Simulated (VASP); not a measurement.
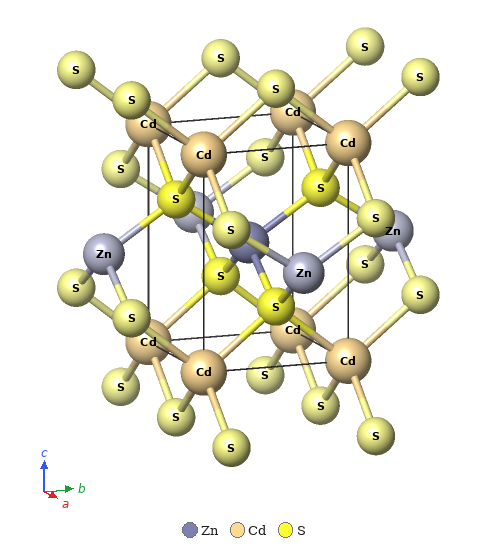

A ball-and-stick rendering, viewed slightly off an axis. The lines enclose the conventional unit cell; boundary atoms appear with their images. The first bonded neighbours in the surrounding cells are also shown, in fainter colours. Cell: a = 3.971 Å, b = 3.971 Å, c = 5.721 Å, α = 90.00°, β = 90.00°, γ = 90.00°.

Give a description of the structure.

Chemical formula ZnCdS$_{2}$. Space group P-4m2 (No. 115), lattice primitive tetragonal. Counting shared atoms by their share gives 1 Zn, 1 Cd, 2 S, or 4 atoms. Each Zn is bonded to four S in a tetrahedral arrangement at about 2.4 Å. About every Cd there are four S in a distorted tetrahedral arrangement at about 2.5 Å. S is surrounded by two Zn and two Cd in a distorted tetrahedral arrangement (about 2.4 Å to Zn, 2.5 Å to Cd). The bonds build a three-dimensional framework.

Starting structure: a structure listed in the Materials Project. The cell was then strained or its atoms displaced on purpose. A calculation with VASP used it as input.

The r2SCAN single point behind this (4 atoms in its input) needed 3.2 min of wall time on one MPI rank of Intel Xeon Platinum 8488C. Command: `mpirun -np 1 vasp_std`. The host was shared with other jobs, which can slow a run.
